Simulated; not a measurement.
Geometry relaxation, with input and output: TiO

- system: TiO (P6₃/mmc, 4 atoms in the cell)
- method: DFT r2SCAN, scalar-relativistic, plane waves, PAW, no spin polarisation

The structure derives from a Materials Project entry. It belongs to a series of runs on one base structure; here: volume × 1.10, shape and atoms relaxed. Figures and captions count atoms from 1; the log counts them from 0 in places.

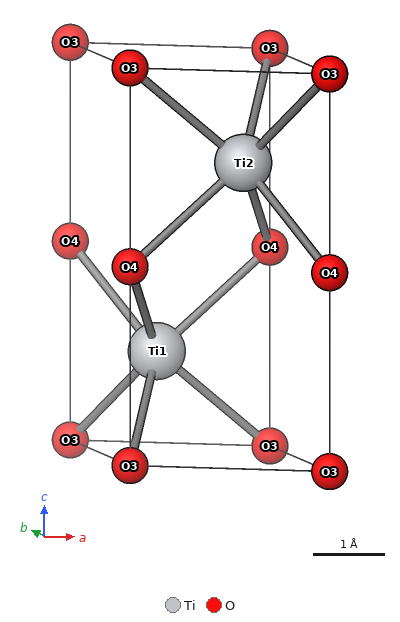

The structure as given in the input (ball-and-stick view of the cell of the calculation, seen slightly off an axis; atoms are numbered from 1 in the order of the input). Near neighbours in the crystal (not all of them lie inside the picture): Ti has 6 O at 2.21 Å and 6 Ti at 2.92 Å; O has 6 Ti at 2.21 Å.

## Key numbers

- outcome: converged
- space group (tolerance 0.01 Å): P6₃/mmc (194)
- electrons treated: 36
- free energy: −6151.2530 eV
- Fermi energy: 15.506 eV
- gap on the k-point mesh: none (metallic)
- pressure: −19.35 GPa
- final volume: 42.17 Å³
- largest force (length of the vector) at the end: under 0.001 eV/Å
- final cell: a = 2.920 Å, b = 2.920 Å, c = 5.711 Å, α = 90.00°, β = 90.00°, γ = 120.00°
- hardware: 1 thread of Arm Neoverse V1, 24 GiB of memory available, shared host
- wall time: 84 s
- peak memory: 0.57 GiB

## Notes

The cell is under a tension of 19.3 GPa at this level, so it is not at its equilibrium volume.

## The input
```yaml
crystal:
  lattice:
    - [2.9190700096, 0.0, 0.0]
    - [-1.4595350048, 2.5279887838, 0.0]
    - [0.0, 0.0, 5.7141278256]
  atoms:
    - { symbol: Ti, position: [0.3333333333, 0.6666666667, 0.25] }
    - { symbol: Ti, position: [0.6666666667, 0.3333333333, 0.75] }
    - { symbol: O, position: [0.0, 0.0, 0.0] }
    - { symbol: O, position: [0.0, 0.0, 0.5] }
basis:
  ecutwfc: 500
kpoints:
  mp_grid: { grid: [18, 18, 8] }
hamiltonian:
  xc: r2scan
scf:
  occupations: { method: gaussian, width: 0.1 }
output:
  forces: true
  stress: true
  eigenvalues: true
  write_density: true
  write_potential: true
  elf: true
  volumetric_format: npy
relax:
  adjacent_minimum: "off"
  f_tol: 0.01
  max_steps: 30
  cell: { stress_tol: 0.1, fix: [volume] }
```

Launched with:
```bash
dft run input.yaml --threads 1 --pin off --max-ram 2560MiB --backend cpu --events-out ev --progress --plain --runs-dir out
```

## Log
```
Engine: dft, aarch64-unknown-linux-gnu
Pseudopotentials: kind: paw
Pseudopotential: Ti, paw, valence charge 12, recommended cutoff 500 eV (meta_gga), Ti.paw
Pseudopotential: O, paw, valence charge 6, recommended cutoff 500 eV (meta_gga), O.paw
Functional definition: r2SCAN
  parameter k0 = 0.174
  parameter k1 = 0.065
  parameter a1 = 4.9479
  exchange = r2scan_x(k0 = k0, k1 = k1, a1 = a1)
  correlation = r2scan_c
Crystal: 4 atoms, lattice volume = 42.167 Å³
Basis set: ecut = 500 eV, 1089 PW (Γ), exchange–correlation on 96×96×180 points (64 copies of the dense FFT grid, shifted against one another)
Bands: 22, of which v1, the nominal top of the filled ones, is band 18 counted from 1 (17 counted from 0)
Symmetry: 24 space group operations
Space group: P63/mmc (ITA 194), of the structure as read, at distance tolerance 3.5e-5 Å
k-points: 185 of 2592
Non-local potential: Ti, projectors of the file, l = 0: 3, l = 1: 2, l = 2: 3, l = 3: 1
Non-local potential: O, projectors of the file, l = 0: 2, l = 1: 2, l = 2: 1
PAW form: soft (Blöchl's): semilocal exchange-correlation on the pseudo side does not see the compensation charge
PAW frozen core: Ti, regenerated for the run's functional (the file was generated under x = pbe(κ = 0.804, μ = 0.2195149727645171), c = pbe(β = 0.06672455060314922))
PAW frozen core: O, regenerated for the run's functional (the file was generated under x = pbe(κ = 0.804, μ = 0.2195149727645171), c = pbe(β = 0.06672455060314922))
PAW one-centre angular grid: Ti, 590 points (default); XC on 160 Gauss nodes
PAW one-centre angular grid: O, 302 points (default); XC on 160 Gauss nodes
Initial density: superposition of atomic densities (neutral atoms: chi_scale 0, normalization atom), corrected by the library's trained network
Initial wavefunctions: pseudopotential atomic-orbital guess
Functional: x = r2scan, c = r2scan; τ floored in thin density (d = 2e-4 eV/Å³)
SCF iter   1: F=—  HF=-6151.040561 eV  |F-HF|=—  |Δ(HF+E_count)|=         —  Δρ=2.39e-2  dr2=2.06e-1  dr2_τ=1.74e-1  ethr=1.77e-3  ⟨swp⟩=4.4  Hψ=17254  notcnv=0
preconditioner: auto → Kerker (q_TF=auto, 2.657 Å⁻¹)  [metal: Δε(μ)=0.061 eV  Ē_g=10.450 eV  σ=0.100 eV  W_gap=0.32  n_scr=10 (ndim 8)  ℏωp=25.6 eV  f_vac=0.000  D(μ)=0.27/eV (n_scr^D=0)]
SCF iter   2: F=—  HF=-6151.244686 eV  |F-HF|=—  |Δ(HF+E_count)|=   2.04e-1  Δρ=1.01e-2  dr2=1.88e-2  dr2_τ=4.33e-3  ethr=5.71e-4  ⟨swp⟩=2.8  Hψ=8894  notcnv=0
SCF iter   3: F=—  HF=-6151.250381 eV  |F-HF|=—  |Δ(HF+E_count)|=   5.70e-3  Δρ=4.77e-3  dr2=3.44e-3  dr2_τ=4.48e-4  ethr=5.23e-5  ⟨swp⟩=2.2  Hψ=4904  notcnv=0
SCF iter   4: F=—  HF=-6151.252942 eV  |F-HF|=—  |Δ(HF+E_count)|=   2.56e-3  Δρ=8.42e-4  dr2=2.35e-4  dr2_τ=1.43e-5  ethr=9.55e-6  ⟨swp⟩=2.3  Hψ=5871  notcnv=0
SCF iter   5: F=—  HF=-6151.253020 eV  |F-HF|=—  |Δ(HF+E_count)|=   7.78e-5  Δρ=4.23e-4  dr2=6.34e-5  dr2_τ=9.09e-6  ethr=6.53e-7  ⟨swp⟩=2.0  Hψ=5922  notcnv=0
SCF iter   6: F=—  HF=-6151.253010 eV  |F-HF|=—  |Δ(HF+E_count)|=   9.94e-6  Δρ=1.42e-4  dr2=8.66e-6  dr2_τ=2.16e-7  ethr=1.76e-7  ⟨swp⟩=2.0  Hψ=5275  notcnv=0
SCF iter   7: F=—  HF=-6151.253009 eV  |F-HF|=—  |Δ(HF+E_count)|=   1.19e-6  Δρ=1.84e-5  dr2=1.46e-7  dr2_τ=6.16e-9  ethr=2.40e-8  ⟨swp⟩=2.0  Hψ=5804  notcnv=0
SCF iter   8: F=-6151.253009 eV  HF=-6151.253009 eV  |F-HF|=1.48e-8  |Δ(HF+E_count)|=   1.83e-8  Δρ=6.88e-6  dr2=2.33e-8  dr2_τ=1.10e-9  ethr=2.78e-10  ⟨swp⟩=7.6  Hψ=22990  notcnv=0
the search or the solves at the SCF's close seem to have found levels that the self-consistency loop had missed (the run counts 1). By its estimate they hold under 1e-12 electrons; where the run keeps them, the occupations were computed again with them
SCF 1 converged in 8 iterations: F = -6151.253009 eV  dr2 = 2.33e-8
  greatest PAW one-centre occupation: 1.002 electrons in one spin orbital (limit 2), on the Ti atom at site 1 (counted from 0), in its partial waves of l = 1
relax step   1: F+E_penalty+E_count = -6151.25300896 eV  Δ(F+E_penalty+E_count) = +0.000e0 eV  max|allowed force component| = 7.864e-17 eV/Å  Δτ_max = 0.0000 Å  P = -19.350 GPa  Ω = 42.167 Å³  fix = [volume]  reactions: volume -19.350 GPa  (8 SCF iters, dr2 threshold 1.00e-7 eV, accepted)
Initial density: handed on by an earlier stage of this run
Initial wavefunctions: those handed on with the density
iter 1 solved again at ethr=3.78e-8 eV; its pass at ethr=3.10e-3 eV (dr2=1.36e-5 eV) is discarded
SCF iter   1: F=—  HF=-6151.252992 eV  |F-HF|=—  |Δ(HF+E_count)|=         —  Δρ=2.27e-4  dr2=1.49e-5  dr2_τ=4.53e-5  ethr=3.78e-8  ⟨swp⟩=2.3  Hψ=24012  notcnv=0
preconditioner: auto → Kerker (q_TF=auto, 2.657 Å⁻¹)  [metal: Δε(μ)=0.056 eV  Ē_g=10.120 eV  σ=0.100 eV  W_gap=0.30  n_scr=10 (ndim 8)  ℏωp=25.6 eV  f_vac=0.000  D(μ)=0.26/eV (n_scr^D=0)]
SCF iter   2: F=—  HF=-6151.253019 eV  |F-HF|=—  |Δ(HF+E_count)|=   2.74e-5  Δρ=1.11e-4  dr2=3.43e-6  dr2_τ=3.40e-7  ethr=3.78e-8  ⟨swp⟩=2.0  Hψ=7035  notcnv=0
SCF iter   3: F=—  HF=-6151.253020 eV  |F-HF|=—  |Δ(HF+E_count)|=   7.97e-7  Δρ=5.17e-5  dr2=9.28e-7  dr2_τ=1.08e-7  ethr=9.54e-9  ⟨swp⟩=2.0  Hψ=5208  notcnv=0
SCF iter   4: F=—  HF=-6151.253020 eV  |F-HF|=—  |Δ(HF+E_count)|=   6.45e-8  Δρ=1.50e-5  dr2=1.20e-7  dr2_τ=7.40e-9  ethr=2.58e-9  ⟨swp⟩=2.3  Hψ=5567  notcnv=0
SCF iter   5: F=-6151.253020 eV  HF=-6151.253020 eV  |F-HF|=3.86e-9  |Δ(HF+E_count)|=  7.98e-10  Δρ=5.59e-6  dr2=7.06e-9  dr2_τ=7.25e-10  ethr=2.58e-10  ⟨swp⟩=7.0  Hψ=20986  notcnv=0
SCF 2 converged in 5 iterations: F = -6151.253020 eV  dr2 = 7.06e-9
relax step   2: F+E_penalty+E_count = -6151.25302035 eV  Δ(F+E_penalty+E_count) = -1.138e-5 eV  max|allowed force component| = 1.735e-16 eV/Å  Δτ_max = 0.0000 Å  P = -19.342 GPa  Ω = 42.167 Å³  energy of the carried Pulay correction = +3.604e-6 eV  fix = [volume]  reactions: volume -19.342 GPa  (5 SCF iters, dr2 threshold 9.28e-8 eV, accepted)
iter 1 solved again at ethr=7.76e-9 eV; its pass at ethr=3.10e-3 eV (dr2=2.79e-6 eV) is discarded
SCF iter   1: F=—  HF=-6151.253028 eV  |F-HF|=—  |Δ(HF+E_count)|=         —  Δρ=1.05e-4  dr2=3.02e-6  dr2_τ=9.15e-6  ethr=7.76e-9  ⟨swp⟩=2.3  Hψ=24018  notcnv=0
preconditioner: auto → Kerker (q_TF=auto, 2.657 Å⁻¹)  [metal: Δε(μ)=0.057 eV  Ē_g=10.119 eV  σ=0.100 eV  W_gap=0.31  n_scr=10 (ndim 8)  ℏωp=25.6 eV  f_vac=0.000  D(μ)=0.26/eV (n_scr^D=0)]
SCF iter   2: F=—  HF=-6151.253034 eV  |F-HF|=—  |Δ(HF+E_count)|=   5.50e-6  Δρ=5.19e-5  dr2=7.02e-7  dr2_τ=7.10e-8  ethr=7.76e-9  ⟨swp⟩=2.0  Hψ=7017  notcnv=0
SCF iter   3: F=—  HF=-6151.253034 eV  |F-HF|=—  |Δ(HF+E_count)|=   1.85e-7  Δρ=2.32e-5  dr2=1.80e-7  dr2_τ=2.25e-8  ethr=1.95e-9  ⟨swp⟩=2.1  Hψ=5424  notcnv=0
SCF iter   4: F=-6151.253034 eV  HF=-6151.253034 eV  |F-HF|=1.55e-9  |Δ(HF+E_count)|=   1.31e-8  Δρ=6.79e-6  dr2=2.37e-8  dr2_τ=1.51e-9  ethr=1.70e-10  ⟨swp⟩=7.0  Hψ=21149  notcnv=0
SCF 3 converged in 4 iterations: F = -6151.253034 eV  dr2 = 2.37e-8
relax step   3: F+E_penalty+E_count = -6151.25303411 eV  Δ(F+E_penalty+E_count) = -1.377e-5 eV  max|allowed force component| = 3.238e-17 eV/Å  Δτ_max = 0.0000 Å  P = -19.345 GPa  Ω = 42.167 Å³  energy of the carried Pulay correction = +1.988e-6 eV  fix = [volume]  reactions: volume -19.345 GPa  (4 SCF iters, dr2 threshold 6.12e-8 eV, accepted)
Initial wavefunctions: pseudopotential atomic-orbital guess (no wavefunctions were taken with the density)
iter 1 solved again at ethr=9.65e-9 eV; its pass at ethr=3.10e-3 eV (dr2=3.47e-6 eV) is discarded
SCF iter   1: F=—  HF=-6151.253032 eV  |F-HF|=—  |Δ(HF+E_count)|=         —  Δρ=6.67e-6  dr2=2.39e-8  dr2_τ=3.80e-9  ethr=9.65e-9  ⟨swp⟩=3.5  Hψ=27016  notcnv=0
preconditioner: auto → Kerker (q_TF=auto, 2.657 Å⁻¹)  [metal: Δε(μ)=0.058 eV  Ē_g=10.119 eV  σ=0.100 eV  W_gap=0.31  n_scr=10 (ndim 8)  ℏωp=25.6 eV  f_vac=0.000  D(μ)=0.26/eV (n_scr^D=0)]
SCF iter   2: F=—  HF=-6151.253032 eV  |F-HF|=—  |Δ(HF+E_count)|=   8.26e-9  Δρ=4.76e-6  dr2=1.25e-8  dr2_τ=4.34e-10  ethr=6.63e-11  ⟨swp⟩=1.9  Hψ=4957  notcnv=0
SCF iter   3: F=—  HF=-6151.253032 eV  |F-HF|=—  |Δ(HF+E_count)|=  2.65e-10  Δρ=1.07e-6  dr2=3.19e-10  dr2_τ=6.41e-11  ethr=3.46e-11  ⟨swp⟩=2.3  Hψ=6159  notcnv=0
SCF iter   4: F=-6151.253032 eV  HF=-6151.253032 eV  |F-HF|=5.73e-11  |Δ(HF+E_count)|=  2.46e-11  Δρ=4.98e-7  dr2=5.09e-11  dr2_τ=1.01e-11  ethr=1.00e-12  ⟨swp⟩=5.4  Hψ=16777  notcnv=0
SCF 4 converged in 4 iterations: F = -6151.253032 eV  dr2 = 5.09e-11
relax step   4: F+E_penalty+E_count = -6151.25303213 eV  Δ(F+E_penalty+E_count) = +1.988e-6 eV  max|allowed force component| = 1.619e-17 eV/Å  Δτ_max = 0.0000 Å  P = -19.345 GPa  Ω = 42.167 Å³  fix = [volume]  reactions: volume -19.345 GPa  stress off target by 2.14e-4 GPa on what of the cell is left free  SCF on the basis re-selected at this cell (its energy is not comparable with the rows above)  (4 SCF iters)
```

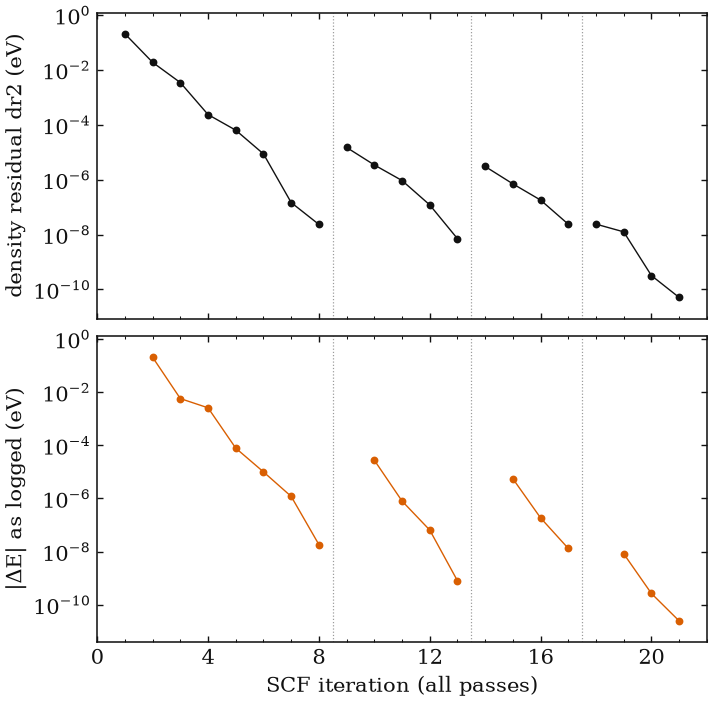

Convergence of the self-consistent field: density residual dr2 and size of the energy change against the SCF iteration. The dotted lines part the SCF passes of the relaxation: geometry steps, rejected trials and re-solves on a re-selected basis. The passes take 8, 5, 4 and 4 iterations.

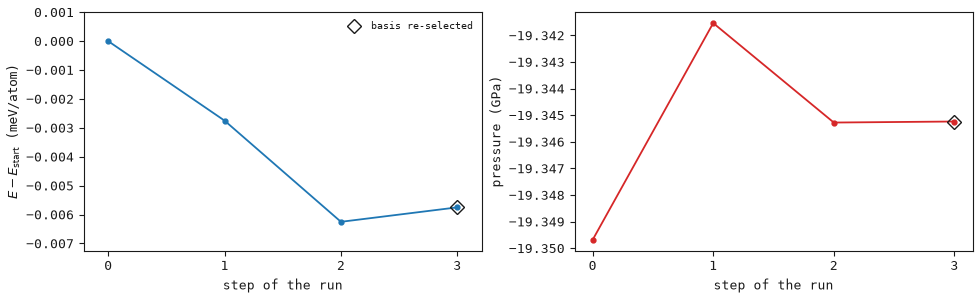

Progress of the relaxation, step by step (the first geometry is step 0 here and step 1 in the log). Over 2 geometry steps the energy falls by next to nothing (0.0 meV per atom). All forces vanish by symmetry, so only the cell relaxes. The pressure goes from −19.35 to −19.35 GPa. No atom moves by more than 0.005 Å relative to the cell. The space group stays P6_3/mmc (No. 194). A last SCF at the same geometry on a re-selected plane-wave basis shifts the energy by +0.0 meV per atom. (Atoms are counted from 1 in the order of the input.)

```
basis re-selected at this cell: Δ(F+E_penalty+E_count) = +1.988e-6 eV, ΔP = +0.000 GPa vs the last step (what re-selecting the basis moved, of the pressure what is left beyond the Pulay correction that the steps carried, after the strain that the cell walked since its last selection, with what the two solves' SCF thresholds leave and, on support functions, any second-order correction that the steps lacked; it is no measure of the basis error at this ecutwfc). This SCF's stress stands 2.14e-4 GPa from its target on what of the cell is left free (relax.cell.stress_tol is 1.00e-1 GPa) and its largest allowed force component is 1.62e-17 eV/Å (relax.f_tol is 1.00e-2 eV/Å): within both
SCF converged after 4 iterations
Free energy (F): -6151.253032 eV
Harris-Foulkes:  -6151.253032 eV  (|F-HF|=5.73e-11)
Internal energy: -6151.251736 eV  (E = F + TS)
E sigma→0 (E₀):  -6151.252384 eV
Entropy (-TS):   -0.001296 eV (-0.324 meV/atom)
Fermi energy:    15.505741 eV
--- Per-component energies (eV) ---
  E_band       = -281.692439
  E_kinetic    = 898.122967
  E_local      = -1921.214415  (includes V_loc(G=0)·N_el)
  E_nonlocal   = 110.273318
  E_hartree    = 755.836195
  E_xc         = -334.069380
  E_vxc        = -478.326458  (∫ρ·V_xc dr)
  E_paw        = -2433.336432  (= ΣΔE_a)
  E_vpaw       = -433.737419  (= ΣTr[D̂ρ^β])
  E_aug_tail   = 0.002351  (compensation charges beyond the density's cutoff)
  E_vtau       = 31.514654  (kinetic-family band-sum trace: ∫τ·v_τ [+ j·A + Jᵃ·Aᵃ] dr)
  E_ewald      = -3226.295543
  E_core_change = -0.570796  (= ΣΔE_core)
  E_smearing   = -0.001296  (= −TS)
  E_closure    = 0.000000  (closes the sum)
  Σ components = -6151.253032   (vs F -6151.253032, Δ=0.00e0)
--- Forces (eV/Å), atoms counted from 1 ---
  atom   1  Ti    -0.00000000     0.00000000     0.00000000
  atom   2  Ti     0.00000000    -0.00000000     0.00000000
  atom   3  O      0.00000000     0.00000000    -0.00000000
  atom   4  O      0.00000000     0.00000000     0.00000000
  max |Σ_I F_I| component: 1.85e-17 eV/Å
--- Stress (GPa, compression-positive) ---
      -19.345342       0.000000       0.000000
        0.000000     -19.345342      -0.000000
        0.000000      -0.000000     -19.345021
  P = ⅓ Tr σ = -19.3452 GPa (-193.452 kbar)
--- Band table (eV; the first three rows and the last of 185) ---
  k-point 0: bands = ["-44.7637", "-44.7349", "-20.3031", "-19.9603", "-19.6457", "-19.6457", "-19.6359", "-19.6359", "-7.0924", "-6.0604", "6.3191", "9.7898", "9.7898", "10.1775", "10.2300", "10.2300", "13.5392", "15.4603", "15.4603", "15.4634", "16.6360", "16.6360"]
  k-point 1: bands = ["-44.7626", "-44.7360", "-20.2905", "-19.9738", "-19.6453", "-19.6453", "-19.6363", "-19.6363", "-7.0556", "-6.1028", "6.4265", "9.8022", "9.8022", "9.9230", "10.2077", "10.2077", "13.7232", "15.4306", "15.5215", "15.5215", "16.6523", "16.6523"]
  k-point 2: bands = ["-44.7595", "-44.7392", "-20.2545", "-20.0121", "-19.6442", "-19.6442", "-19.6373", "-19.6373", "-6.9500", "-6.2219", "6.7395", "9.3169", "9.8390", "9.8390", "10.1473", "10.1473", "14.1235", "15.3290", "15.6932", "15.6932", "16.6376", "16.6376"]
  k-point 184: bands = ["-44.6559", "-44.6559", "-20.0547", "-20.0547", "-20.0525", "-20.0525", "-19.9281", "-19.9281", "-5.9842", "-5.9842", "7.4755", "7.4755", "8.4815", "8.4815", "8.6497", "8.6497", "15.1208", "15.1208", "16.8892", "16.8892", "17.3929", "17.3929"]
--- Relaxed structure (3 steps of the walk, 3 accepted, 1 SCFs on fresh bases) ---
  F+E_penalty+E_count = -6151.25303213 eV   max|allowed force component| = 1.619e-17 eV/Å   (the final SCF, on the basis selected at the relaxed cell)
  cell:  # Å, volume = 42.1667 Å³
    - [2.919958490204327, 0.0, 0.0]
    - [-1.4599792451021636, 2.5287582305130023, 0.0]
    - [0.0, 0.0, 5.7106509822375005]
  atoms:
    - { symbol: Ti, position: [0.33333333333333337, 0.6666666666666669, 0.25] }
    - { symbol: Ti, position: [0.6666666666666667, 0.33333333333333337, 0.7499999999999999] }
    - { symbol: O, position: [-1.2305194755924109e-34, 1.0276941355821705e-34, 0.0] }
    - { symbol: O, position: [-1.2643511643201975e-34, 1.035629997632998e-34, 0.5] }
```

## Trajectory as extended XYZ (Å, eV, eV/Å), 4 frames, from step=1 to step=4
```
4
Lattice="2.9191 0.0000 0.0000 -1.4595 2.5280 0.0000 0.0000 0.0000 5.7141" Properties=species:S:1:pos:R:3:forces:R:3 step=1 energy=-6151.25301 pressure_GPa=-19.35
Ti    0.0000    1.6853    1.4285    0.0000   0.0000   0.0000
Ti    1.4595    0.8427    4.2856    0.0000   0.0000   0.0000
O     0.0000    0.0000    0.0000    0.0000   0.0000   0.0000
O     0.0000    0.0000    2.8571    0.0000   0.0000   0.0000
4
Lattice="2.9207 0.0000 0.0000 -1.4603 2.5294 0.0000 0.0000 0.0000 5.7078" Properties=species:S:1:pos:R:3:forces:R:3 step=2 energy=-6151.25302 pressure_GPa=-19.34
Ti    0.0000    1.6863    1.4270    0.0000   0.0000   0.0000
Ti    1.4603    0.8431    4.2809    0.0000   0.0000   0.0000
O     0.0000    0.0000    0.0000    0.0000   0.0000   0.0000
O     0.0000    0.0000    2.8539    0.0000   0.0000   0.0000
4
Lattice="2.9200 0.0000 0.0000 -1.4600 2.5288 0.0000 0.0000 0.0000 5.7107" Properties=species:S:1:pos:R:3:forces:R:3 step=3 energy=-6151.25303 pressure_GPa=-19.35
Ti    0.0000    1.6858    1.4277    0.0000   0.0000   0.0000
Ti    1.4600    0.8429    4.2830    0.0000   0.0000   0.0000
O     0.0000    0.0000    0.0000    0.0000   0.0000   0.0000
O     0.0000    0.0000    2.8553    0.0000   0.0000   0.0000
4
Lattice="2.9200 0.0000 0.0000 -1.4600 2.5288 0.0000 0.0000 0.0000 5.7107" Properties=species:S:1:pos:R:3:forces:R:3 step=4 energy=-6151.25303 pressure_GPa=-19.35
Ti    0.0000    1.6858    1.4277    0.0000   0.0000   0.0000
Ti    1.4600    0.8429    4.2830    0.0000   0.0000   0.0000
O     0.0000    0.0000    0.0000    0.0000   0.0000   0.0000
O     0.0000    0.0000    2.8553    0.0000   0.0000   0.0000
```

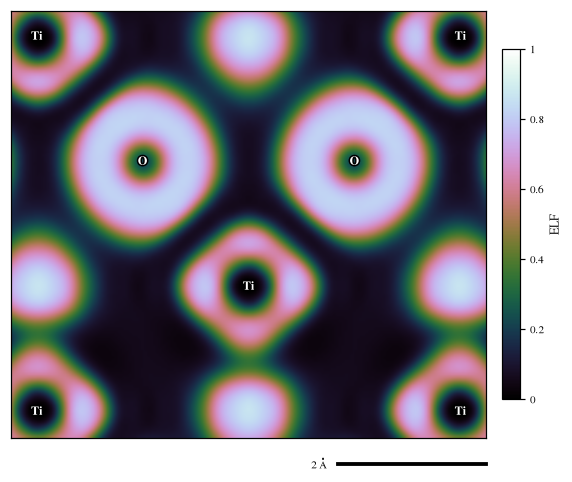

ELF on the (110) plane of the conventional cell. The section cuts through Ti and O sites. Ti–O (2.21 Å): the ELF is about 0.10 at the midpoint; no shared pair; the contact is polar. The strong features right at Ti lie inside the PAW spheres (semicore, d or f shells) and say nothing about bonding. In a PAW calculation such maps are meaningful between the atoms, not at the nuclei.
